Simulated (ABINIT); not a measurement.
# TiSe (P6_3/mmc) in ABINIT: convergence with smearing width

Aim: find how far smearing width must go before the results for TiSe settle, at PBE. This setting moves, with any that are tied to it; all else stays.

All numbers are computed with ABINIT 10.8.3 (patched build); they aren't measurements. Logs are shortened: lines on timing, memory, paths and dates and some standing lists are left out, and cuts for length are marked. The log counts tension as positive stress, the text compression.

### 1 Starting point

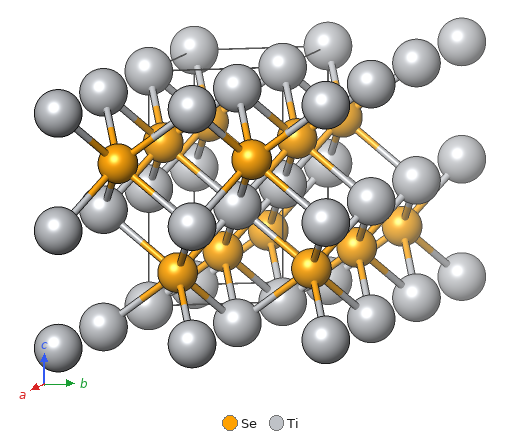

The structure, seen slightly off an axis (selenium orange, titanium light grey).

### 2 With smearing width 0.272 eV

Contents of run.abi:

```
# Pseudopotentials
pp_dirpath "./"
pseudos "34_Se_16_1.9_2.1_pbe_n_v1.0.psp8, 22_Ti_12_2.0_2.8_pbe_n_v1.0.psp8"

# Structure
acell 3*1.0
rprim
     6.7255352775     0.0000000000     0.0000000000
    -3.3627676388     5.8244844045     0.0000000000
     0.0000000000     0.0000000000    11.7540964952
ntypat 2
znucl 34 22
natom 4
typat 1 1 2 2
xcart
     3.3627676391     1.9414948013     8.8155723714
    -0.0000000003     3.8829896032     2.9385241238
     0.0000000000     0.0000000000     5.8770482476
     0.0000000000     0.0000000000     0.0000000000

# Plane-wave basis
ecut 34.0

# k points
kptopt 1
ngkpt 6 6 4
nshiftk 1
shiftk 0.0 0.0 0.0

# Exchange and correlation
ixc 11

# Bands and occupations
nband 34
occopt 6
tsmear 0.272 eV

# SCF cycle
nstep 100
tolvrs 1.0e-10

# Output
iomode 3
prtwf 0
prtden 0
prteig 0
prtebands 0
enunit 1
prtvol 2
```

Potentials or basis: SPMS NC PBE v1.0.

Run with:

```bash
$ abinit run.abi > log 2>&1
```

run.abo:

```text
.Version 10.8.3 of ABINIT
 Symmetries : space group P6_3/m m c (#194); Bravais hP (primitive hexag.)
================================================================================
 Values of the parameters that define the memory need of the present run
     intxc =       0    ionmov =       0      iscf =       7    lmnmax =       6
     lnmax =       6     mgfft =      64  mpssoang =       3    mqgrid =    3086
     natom =       4  nloc_mem =       1    nspden =       1   nspinor =       1
    nsppol =       1      nsym =      24    n1xccc =    2501    ntypat =       2
    occopt =       6   xclevel =       2
       mpw =        4377          nfft =       82944          nkpt =          21
================================================================================
================================================================================

--------------------------------------------------------------------------------
------------- Echo of variables that govern the present computation ------------
--------------------------------------------------------------------------------
 -outvars: echo values of preprocessed input variables --------
            acell      1.0000000000E+00  1.0000000000E+00  1.0000000000E+00 Bohr
              amu      7.89600000E+01  4.78800000E+01
             ecut      3.40000000E+01 Hartree
           enunit           1
              ixc          11
         kptrlatt        6    0    0      0    6    0      0    0    4
          kptrlen      4.03532117E+01
            natom           4
            nband          34
            ngfft          36      36      64
             nkpt          21
            nstep         100
             nsym          24
           ntypat           2
           occopt           6
           prtden           0
        prtebands           0
           prteig           0
           prtvol           2
            prtwf           0
            rprim      6.7255352775E+00  0.0000000000E+00  0.0000000000E+00
                      -3.3627676388E+00  5.8244844045E+00  0.0000000000E+00
                       0.0000000000E+00  0.0000000000E+00  1.1754096495E+01
[... 438 lines left out ...]
   Integrated=    5.6000E+01

--- !EnergyTerms
iteration_state     : {dtset: 1, }
comment             : Components of total free energy in Hartree
kinetic             :  1.75223445895921E+02
hartree             :  7.56348577026037E+01
xc                  : -6.01019489109998E+01
Ewald energy        : -2.30980890561845E+02
psp_core            :  1.48747905003543E+01
local_psp           : -2.10489292312790E+02
non_local_psp       : -1.11263621680897E+02
internal            : -3.47102659367653E+02
'-kT*entropy'       : -3.23017125508321E-04
total_energy        : -3.47102982384778E+02
total_energy_eV     : -9.44515332080415E+03
band_energy         : -4.65583192818188E+01
...

 Cartesian components of stress tensor (hartree/bohr^3)
  sigma(1 1)= -3.26015021E-05  sigma(3 2)=  0.00000000E+00
  sigma(2 2)= -3.26015037E-05  sigma(3 1)=  0.00000000E+00
  sigma(3 3)= -3.84681723E-04  sigma(2 1)=  2.77029317E-13

-Cartesian components of stress tensor (GPa)         [Pressure=  4.4120E+00 GPa]
- sigma(1 1)= -9.59169308E-01  sigma(3 2)=  0.00000000E+00
- sigma(2 2)= -9.59169353E-01  sigma(3 1)=  0.00000000E+00
- sigma(3 3)= -1.13177270E+01  sigma(2 1)=  8.15048389E-09

== END DATASET(S) ==============================================================
================================================================================

 -outvars: echo values of variables after computation  --------
            acell      1.0000000000E+00  1.0000000000E+00  1.0000000000E+00 Bohr
           etotal     -3.4710298238E+02
            fcart     -1.2211024984E-27  4.2762528979E-28 -0.0000000000E+00
                       1.1009940560E-27 -5.4319969244E-28 -0.0000000000E+00
                       6.0054221234E-29  5.7787201325E-29 -0.0000000000E+00
                       6.0054221234E-29  5.7787201325E-29 -0.0000000000E+00
            rprim      6.7255352775E+00  0.0000000000E+00  0.0000000000E+00
                      -3.3627676388E+00  5.8244844045E+00  0.0000000000E+00
                       0.0000000000E+00  0.0000000000E+00  1.1754096495E+01
           strten     -3.2601502144E-05 -3.2601503657E-05 -3.8468172272E-04
                       0.0000000000E+00  0.0000000000E+00  2.7702931669E-13
           xangst      1.7794999988E+00  1.0273948033E+00  4.6649999968E+00
                       8.8197519894E-12  2.0547896067E+00  1.5549999989E+00
                       2.6458882539E-11 -1.7109560491E-16  3.1099999979E+00
                       2.6458882539E-11 -1.7109560491E-16 -2.5895952032E-16
             xred      6.6666666667E-01  3.3333333333E-01  7.5000000000E-01
                       3.3333333334E-01  6.6666666667E-01  2.5000000000E-01
                       7.4343309286E-12 -5.5511151231E-17  5.0000000000E-01
                       7.4343309286E-12 -5.5511151231E-17 -4.1633363423E-17
 Calculation completed.
```

Wall time 2.9 min (1 thread of Arm Neoverse V2, shared host); peak memory 0.11 GiB.

Results:

* Free energy: -9445.1533 eV
* Pressure: 4.4 GPa
* Band gap on the k mesh: none (metal or under the smearing width)
* Valence electrons inside the program's atomic spheres: Se 13.33; Ti 9.58

### 3 With smearing width 0.2 eV

Changes to run.abi since step 2:

```diff
@@ -35,3 +35,3 @@
 occopt 6
-tsmear 0.272 eV
+tsmear 0.2 eV
```

Potentials or basis: SPMS NC PBE v1.0.

Run with:

```bash
$ abinit run.abi > log 2>&1
```

Wall time 2.9 min (1 thread of Arm Neoverse V2, shared host); peak memory 0.11 GiB.

It converged, with:

- Free energy: -9445.1506 eV
- Pressure: 4.4 GPa
- Band gap on the k mesh: none (metal or under the smearing width)
- Valence electrons inside the program's atomic spheres: Se 13.33; Ti 9.58

### 4 With smearing width 0.136 eV

Changes to run.abi since step 3:

```diff
@@ -35,3 +35,3 @@
 occopt 6
-tsmear 0.2 eV
+tsmear 0.136 eV
```

Run with:

```bash
$ abinit run.abi > log 2>&1
```

Run time: 2.2 min. Hardware: 1 thread of Arm Neoverse V2, shared host; peak memory 0.11 GiB.

Results (log left out):

```yaml
Free_energy: -9445.1474 eV
Pressure: 4.4 GPa
Band_gap_on_the_k_mesh: none (metal or under the smearing width)
Valence_electrons_inside_the_program's_atomic_spheres: Se 13.33; Ti 9.58
```

### 5 With smearing width 0.1 eV

Changes to run.abi since step 4:

```diff
@@ -35,3 +35,3 @@
 occopt 6
-tsmear 0.136 eV
+tsmear 0.1 eV
```

Run with:

```bash
$ abinit run.abi > log 2>&1
```

It took 2.2 min on 1 thread of Arm Neoverse V2, shared host; peak memory 0.11 GiB.

It converged, with:

* Free energy: -9445.1453 eV
* Pressure: 4.4 GPa
* Band gap on the k mesh: none (metal or under the smearing width)
* Valence electrons inside the program's atomic spheres: Se 13.33; Ti 9.58

### 6 With smearing width 0.05 eV

Changes to run.abi since step 5:

```diff
@@ -35,3 +35,3 @@
 occopt 6
-tsmear 0.1 eV
+tsmear 0.05 eV
```

Potentials or basis: SPMS NC PBE v1.0.

Run with:

```bash
$ abinit run.abi > log 2>&1
```

Wall time 2 min (1 thread of Arm Neoverse V2, shared host); peak memory 0.11 GiB.

It converged, with:

```yaml
Free_energy: -9445.1426 eV
Pressure: 4.4 GPa
Band_gap_on_the_k_mesh: none (metal or under the smearing width)
Valence_electrons_inside_the_program's_atomic_spheres: Se 13.33; Ti 9.58
```

### 7 With smearing width 0.025 eV

Changes to run.abi since step 6:

```diff
@@ -35,3 +35,3 @@
 occopt 6
-tsmear 0.05 eV
+tsmear 0.025 eV
```

Run with:

```bash
$ abinit run.abi > log 2>&1
```

Run time: 2.9 min. Hardware: 1 thread of Arm Neoverse V2, shared host; peak memory 0.11 GiB.

It converged, with:

```
Free energy                                           : -9445.1417 eV
Pressure                                              : 4.4 GPa
Band gap on the k mesh                                : none (metal or under the smearing width)
Valence electrons inside the program's atomic spheres : Se 13.33; Ti 9.58
```

### 8 With smearing width 0.01 eV

Changes to run.abi since step 7:

```diff
@@ -35,3 +35,3 @@
 occopt 6
-tsmear 0.025 eV
+tsmear 0.01 eV
```

Run with:

```bash
$ abinit run.abi > log 2>&1
```

Run time: 3 min. Hardware: 1 thread of Arm Neoverse V2, shared host; peak memory 0.11 GiB.

The run converged. Its results:

```
Free energy                                           : -9445.1415 eV
Pressure                                              : 4.3 GPa
Band gap on the k mesh                                : none (metal or under the smearing width)
Valence electrons inside the program's atomic spheres : Se 13.33; Ti 9.58
```

### 9 The series at a glance

```csv
smearing width,energy less the tightest run (meV/atom),pressure (GPa),SCF cycles,CPU time (s),peak memory (GiB)
0.272 eV,-2.96,4.41,23,170,0.11
0.2 eV,-2.29,4.42,24,180,0.11
0.136 eV,-1.48,4.42,17,130,0.11
0.1 eV,-0.96,4.41,17,130,0.11
0.05 eV,-0.29,4.38,16,120,0.11
0.025 eV,-0.06,4.35,24,170,0.11
0.01 eV,0.00,4.31,24,180,0.11
```

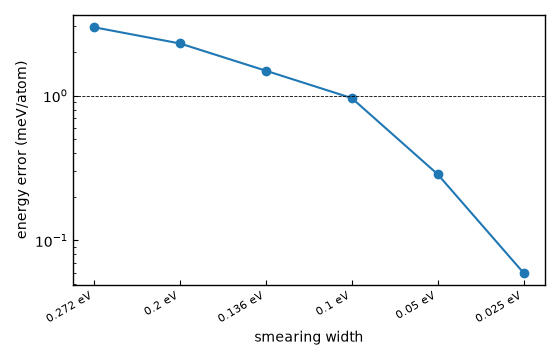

Size of the energy error against the tightest run, which is left out; errors under 0.01 meV/atom are drawn at 0.01, and the dashed line marks 1 meV/atom.

Against the tightest run, the energy stays within 1 meV/atom from 0.1 eV on; the pressure stays within 0.1 GPa from 0.1 eV on. Narrower smearing needs a denser k mesh, so at a fixed mesh the narrowest width isn't the most accurate. The tightest run that finished is the yardstick and may itself not be fully converged.
